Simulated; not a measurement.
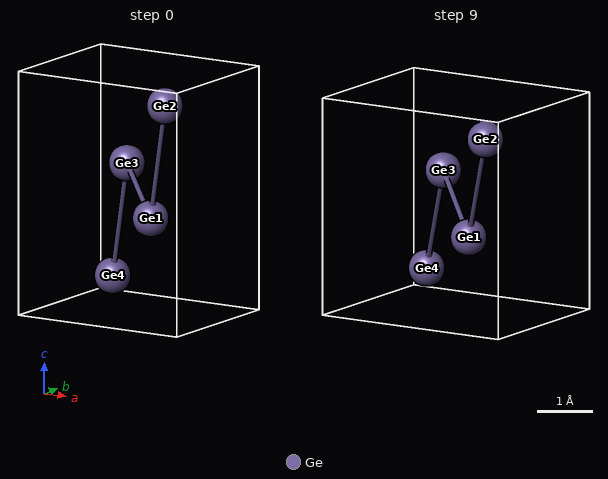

The structure of a crystal of Ge (a generated structure, set up in Cmce) (coarse preliminary run) before (left) and after (right) a relaxation, at one scale.

The picture is a ball-and-stick view of the cell of the calculation, seen slightly off an axis.

Case: Ga → Ge on all its sites, cell and atoms relaxed.

Theory: DFT PBE, scalar-relativistic, plane waves, PAW. Settings: plane-wave cutoff 420 eV; k-point mesh 6 × 6 × 4; occupations gaussian; smearing width 0.1 eV; no spin polarisation; cell and atoms relaxed; force threshold 0.05 eV/Å; at most 60 steps.

Question: What changed between the two?

Answer: Over 7 accepted moves (9 points after the start) the energy falls by 129 meV per atom. The largest force component goes from 0.28 to 0.032 eV/Å. Pressure: 9.70 GPa at the start and 0.25 GPa at the end. The line search rejected the trial step at point 6 of the run, counted from 0. At 1 point the geometry stayed and the basis and grid were re-selected for the new cell (energy shift of 3.7 meV per atom at most each time). The largest moves relative to the cell, 0.15 Å, are those of Ge1, Ge2, Ge3 and Ge4. Ge1 goes roughly along [0 1 −3]. The volume changes by +9.5 %, with a = b 4.446 → 4.928 Å (+10.8 %), c 4.539 → 4.042 Å (−10.9 %), γ 118.9° → 118.7°. Among the contacts that change: Ge1–Ge3 2.781 → 3.165 Å, Ge1–Ge3 (another image) 2.508 → 2.728 Å, Ge1–Ge2 2.685 → 2.629 Å, Ge1–Ge4 2.725 → 2.732 Å. Bond angles that change, for instance: Ge4–Ge1–Ge4 112.2° → 133.5°, Ge2–Ge1–Ge2 115.4° → 100.5°, Ge2–Ge1–Ge4 61.9° → 72.3°. The space group stays Cmce (No. 64). The run took 29 s on 1 thread of Intel(R) Xeon(R) 6975P-C (Granite Rapids), with other jobs on the host, peak memory 0.46 GiB.
